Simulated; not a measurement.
# ZrO2 (charge +0.2): single-point calculation

ZrO2 (Fm-3m, 3 atoms in the cell, total charge +0.2), computed with DFT PBE, scalar-relativistic, plane waves, PAW, no spin polarisation.

The structure derives from an entry of the Crystallography Open Database.

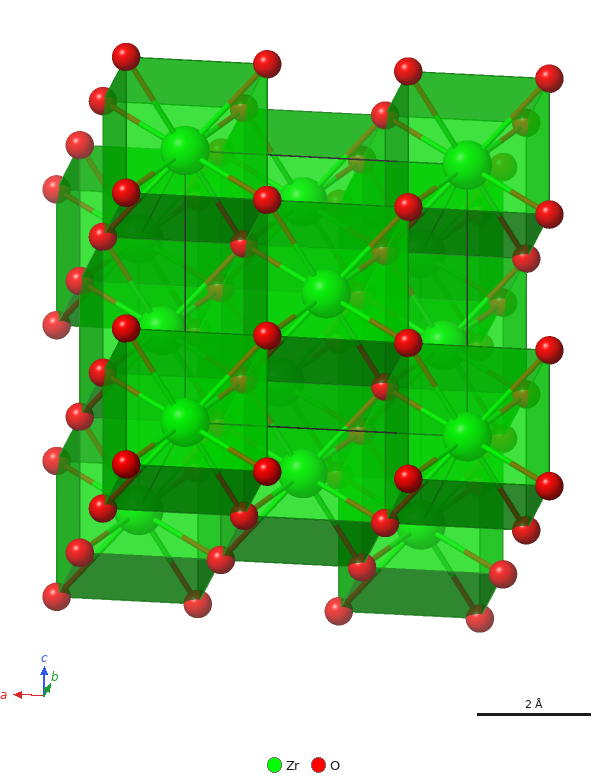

The structure as given in the input (polyhedral view of the cell 4 times as large as that of the calculation, set on its symmetry axes, seen at an oblique angle; polyhedra are completed across the faces of the cell).

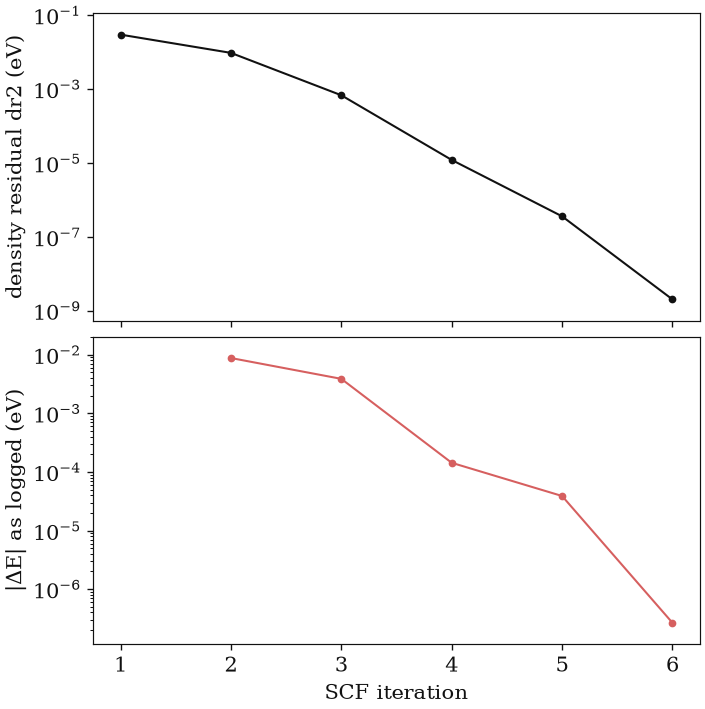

Convergence of the self-consistent field: density residual dr2 and size of the energy change against the SCF iteration. The residual falls at every step.

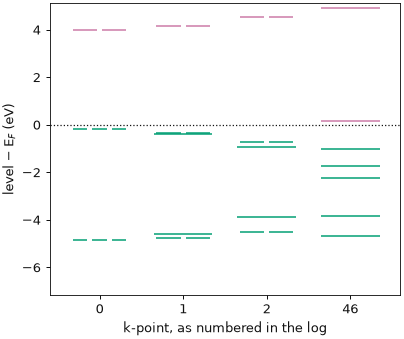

Kohn–Sham levels near the Fermi level (dotted) at the few k-points that the log prints; levels within 0.02 eV of each other stand side by side. The system is metallic on the full mesh.

The input and output of the run follow.

Input file:
```yaml
crystal:
  lattice:
    - [0.0, 2.535, 2.535]
    - [2.535, 0.0, 2.535]
    - [2.535, 2.535, 0.0]
  atoms:
    - { symbol: Zr, position: [0.0, 0.0, 0.0] }
    - { symbol: O, position: [0.25, 0.25, 0.25] }
    - { symbol: O, position: [0.75, 0.75, 0.75] }
total_charge: 0.2
basis:
  ecutwfc: 500
  fft_grid_basis: typed
kpoints:
  mp_grid: { grid: [10, 10, 10] }
hamiltonian:
  xc: pbe
scf:
  occupations: { method: gaussian, width: 0.05 }
output:
  forces: true
  stress: true
  eigenvalues: true
  bader: true
  write_density: true
  volumetric_format: npy
```

Run as:
```bash
dft run input.yaml --threads 2 --pin off --max-ram 4096MiB --backend cpu --events-out ev --progress --plain --runs-dir out
```

What the program printed:
```
Engine: dft, x86_64-unknown-linux-gnu
Pseudopotentials: kind: paw
Pseudopotential: Zr, paw, valence charge 12, recommended cutoff 420 eV (normal), Zr.paw
Pseudopotential: O, paw, valence charge 6, recommended cutoff 420 eV (normal), O.paw
Functional definition: PBE
  parameter kappa = 0.804
  parameter beta = 0.06672455060314922
  exchange = pbe_x(kappa = kappa, mu = beta*pi^2/3)
  correlation = pbe_c(beta = beta)
Crystal: 3 atoms, lattice volume = 32.581 Å³
Basis set: ecut = 500 eV, 869 PW (Γ), exchange–correlation on 54×54×54 points (8 copies of the dense FFT grid, shifted against one another)
Bands: 16, of which v1, the nominal top of the filled ones, is band 12 counted from 1 (11 counted from 0)
Symmetry: 48 space group operations
Space group: Fm-3m (ITA 225), of the structure as read, at distance tolerance 3.2e-5 Å
k-points: 47 of 1000
Non-local potential: Zr, projectors of the file, l = 0: 3, l = 1: 2, l = 2: 2, l = 3: 2
Non-local potential: O, projectors of the file, l = 0: 2, l = 1: 2, l = 2: 1
PAW form: soft (Blöchl's): semilocal exchange-correlation on the pseudo side does not see the compensation charge
PAW one-centre angular grid: Zr, 590 points (default); XC on 64 Gauss nodes
PAW one-centre angular grid: O, 110 points (default); XC on 64 Gauss nodes
Initial density: superposition of atomic densities (neutral atoms scaled as one to the charged cell's electrons: chi_scale 0, normalization atom), corrected by the library's trained network
Initial wavefunctions: pseudopotential atomic-orbital guess
Functional: x = pbe(κ = 0.804, μ = 0.2195149727645171), c = pbe(β = 0.06672455060314922)
SCF iter   1: F=—  HF=-5326.232170 eV  |F-HF|=—  |Δ(HF+E_count)|=         —  Δρ=1.09e-2  dr2=2.96e-2  ethr=1.77e-3  ⟨swp⟩=5.8  Hψ=3512  notcnv=0
preconditioner: auto → LDOS  [insulator: Δε(μ)=0.071 eV  Ē_g=17.359 eV  σ=0.050 eV  W_gap=0.65  n_scr=14 (ndim 8)  ℏωp=30.4 eV  f_vac=0.025  D(μ)=1.12/eV (n_scr^D=14)  ε∞_Penn≈4.1  β→1.0]
SCF iter   2: F=—  HF=-5326.223399 eV  |F-HF|=—  |Δ(HF+E_count)|=   8.77e-3  Δρ=5.38e-3  dr2=9.49e-3  ethr=1.25e-4  ⟨swp⟩=2.1  Hψ=1885  notcnv=0  defer=2
SCF iter   3: F=—  HF=-5326.219524 eV  |F-HF|=—  |Δ(HF+E_count)|=   3.87e-3  Δρ=1.57e-3  dr2=6.76e-4  ethr=3.99e-5  ⟨swp⟩=2.0  Hψ=1500  notcnv=0  defer=2
SCF iter   4: F=—  HF=-5326.219381 eV  |F-HF|=—  |Δ(HF+E_count)|=   1.43e-4  Δρ=2.49e-4  dr2=1.20e-5  ethr=2.84e-6  ⟨swp⟩=2.1  Hψ=1068  notcnv=0  defer=2
SCF iter   5: F=—  HF=-5326.219420 eV  |F-HF|=—  |Δ(HF+E_count)|=   3.88e-5  Δρ=4.42e-5  dr2=3.57e-7  ethr=5.04e-8  ⟨swp⟩=2.2  Hψ=1100  notcnv=0  defer=2
SCF iter   6: F=-5326.219420 eV  HF=-5326.219420 eV  |F-HF|=4.98e-9  |Δ(HF+E_count)|=   2.66e-7  Δρ=4.45e-6  dr2=2.01e-9  ethr=4.20e-10  ⟨swp⟩=6.0  Hψ=3533  notcnv=0
SCF 1 converged in 6 iterations: F = -5326.219420 eV  dr2 = 2.01e-9
  greatest PAW one-centre occupation: 0.995 electrons in one spin orbital (limit 2), on the Zr atom at site 0 (counted from 0), in its partial waves of l = 0
SCF converged after 6 iterations
Free energy (F): -5326.219420 eV
Harris-Foulkes:  -5326.219420 eV  (|F-HF|=4.98e-9)
Internal energy: -5326.218037 eV  (E = F + TS)
E sigma→0 (E₀):  -5326.218729 eV
Entropy (-TS):   -0.001383 eV (-0.461 meV/atom)
Fermi energy:    11.826006 eV
--- Per-component energies (eV) ---
  E_band       = -60.134977
  E_kinetic    = 683.898718
  E_local      = -1128.582756  (includes V_loc(G=0)·N_el)
  E_nonlocal   = 170.971503
  E_hartree    = 371.614767
  E_xc         = -309.959326
  E_vxc        = -380.225422  (∫ρ·V_xc dr)
  E_paw        = -3268.411790  (= ΣΔE_a)
  E_vpaw       = -149.428442  (= ΣTr[D̂ρ^β])
  E_aug_tail   = 0.002140  (compensation charges beyond the density's cutoff)
  E_ewald      = -1845.751294
  E_smearing   = -0.001383  (= −TS)
  E_closure    = 0.000000  (closes the sum)
  E_deformation_potential = 4.382173  (in the stress; not in F)
  Σ components = -5326.219420   (vs F -5326.219420, Δ=0.00e0)
--- Forces (eV/Å), atoms counted from 1 ---
  atom   1  Zr     0.00000000    -0.00000000    -0.00000000
  atom   2  O      0.00000000     0.00000000     0.00000000
  atom   3  O     -0.00000000     0.00000000     0.00000000
  max |Σ_I F_I| component: 2.89e-18 eV/Å
--- Stress (GPa, compression-positive) ---
       12.387764       0.000000      -0.000000
        0.000000      12.387764       0.000000
       -0.000000       0.000000      12.387764
  P = ⅓ Tr σ = 12.3878 GPa (123.878 kbar)
--- Band table (eV; the first three rows and the last of 47) ---
  k-point 0: bands = ["-35.6488", "-13.4702", "-13.4702", "-13.4702", "-6.0231", "-3.4638", "6.9760", "6.9760", "6.9760", "11.6658", "11.6658", "11.6658", "15.8005", "15.8005", "19.1193", "21.8082"]
  k-point 1: bands = ["-35.6440", "-13.5490", "-13.4773", "-13.4773", "-5.8756", "-3.5684", "7.0745", "7.0745", "7.2521", "11.4284", "11.4853", "11.4853", "15.9886", "15.9886", "19.4428", "21.4462"]
  k-point 2: bands = ["-35.6315", "-13.7446", "-13.4960", "-13.4960", "-5.5154", "-3.7972", "7.3366", "7.3366", "7.9630", "10.8852", "11.1034", "11.1034", "16.3486", "16.3486", "19.6250", "21.2490"]
  k-point 46: bands = ["-35.5820", "-14.0625", "-13.8762", "-13.6579", "-4.3803", "-4.1215", "7.1446", "7.9766", "9.5977", "10.0966", "10.8227", "12.0035", "16.7590", "17.1012", "18.5714", "18.9649"]
--- Bader charges: 3 sites ---
  site symbol  charge [e]  shift [e]
     0     Zr      2.6726     0.0006
     1      O     -1.2363     0.0003
     2      O     -1.2363     0.0003
  estimated error of the sums over rays = 4.0e-4 e
```

Summary:

- outcome: converged
- space group (tolerance 0.01 Å): Fm-3m (225)
- electrons treated: 23.800
- free energy: −5326.2194 eV
- Fermi energy: 11.826 eV
- gap on the k-point mesh: none (metallic)
- pressure: 12.39 GPa
- largest force (length of the vector): under 0.001 eV/Å
- hardware: 2 threads of Intel Xeon @ 2.50GHz (Skylake/Cascade Lake), 32 GiB of memory available, shared host
- wall time: 13 s (CPU time 25 s)
- peak memory: 0.39 GiB
